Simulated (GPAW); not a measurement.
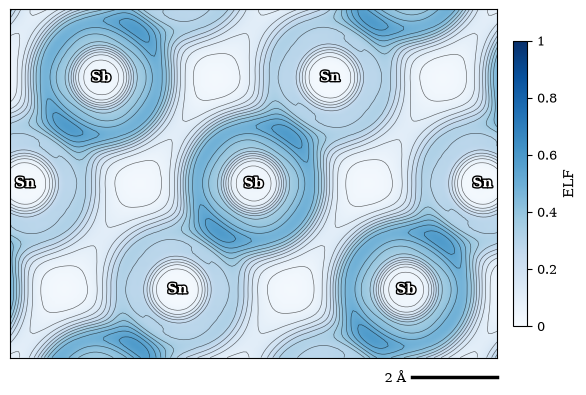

Figure 1: SnSb. ELF on the (110) plane of the conventional cell.

Space group R-3m; computed pressure about 3 GPa in this cell.

Level of theory: GPAW, GPAW Kohn-Sham DFT of a periodic cell, RPBE, GPAW PAW data sets (gpaw-data 1.2.1).

Core electrons are frozen (PAW), and the valence fields are smoothed inside the atomic spheres.

Question: Interpret the plot.

Answer: Atoms in the plane: Sb and Sn.
Sn–Sb (3.06 Å): the ELF reaches about 0.60 near the midpoint.

The RPBE single point behind this (2 atoms in its input) needed 45 s (wall time) on one thread of Arm Neoverse V2. The host was shared with other jobs.
